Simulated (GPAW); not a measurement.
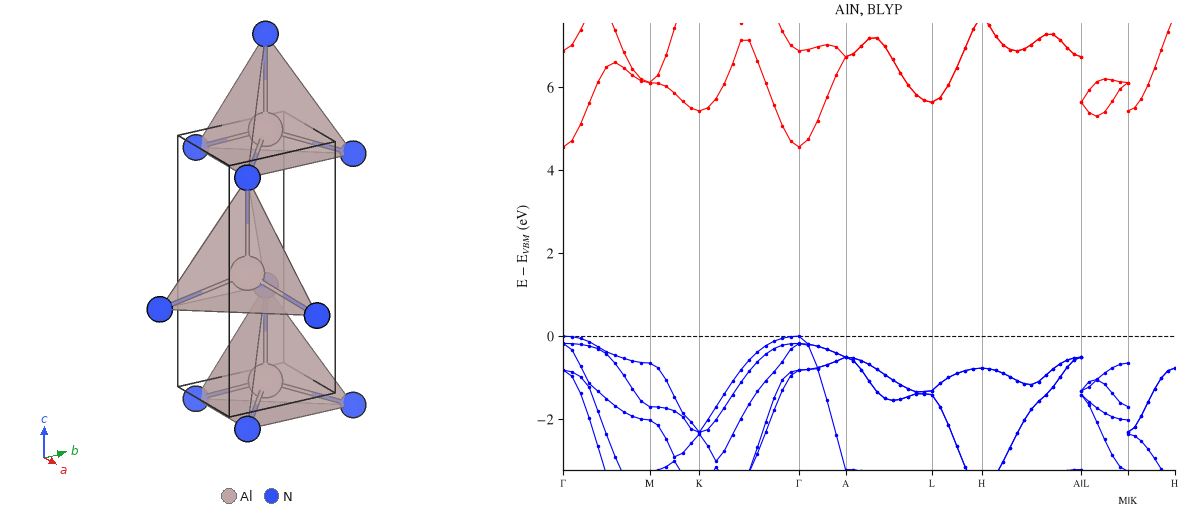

Band structure, beside the structure. Energies are counted from the top of the valence band.

The material is wurtzite AlN, space group P6_3mc, 4 atoms in the cell; a = 3.113 Å, c = 4.981 Å (hexagonal axes).

GPAW; BLYP, PAW data sets generated in the run's folder for this functional, no spin polarisation, no spin-orbit coupling, 7×7×4 k mesh, 800 eV cutoff.

Question: Is there a gap? Give its size, its kind and where the band edges lie.

Answer: The bands leave a gap. The gap along this path is 4.56 eV and direct: both edges lie at Γ.

Question: What are the direct gaps at K, Γ and L?

Answer: The direct gaps are 7.75 eV at K, 4.56 eV at Γ and 6.95 eV at L.

LDA, GGA and most meta-GGA functionals understate gaps. The cell is at 7 GPa in this functional.

Run time: the BLYP band structure behind this (4 atoms in its input) took 35 s (wall time) on one thread of AMD EPYC 9R14 (Zen 4). The host was shared with other jobs.
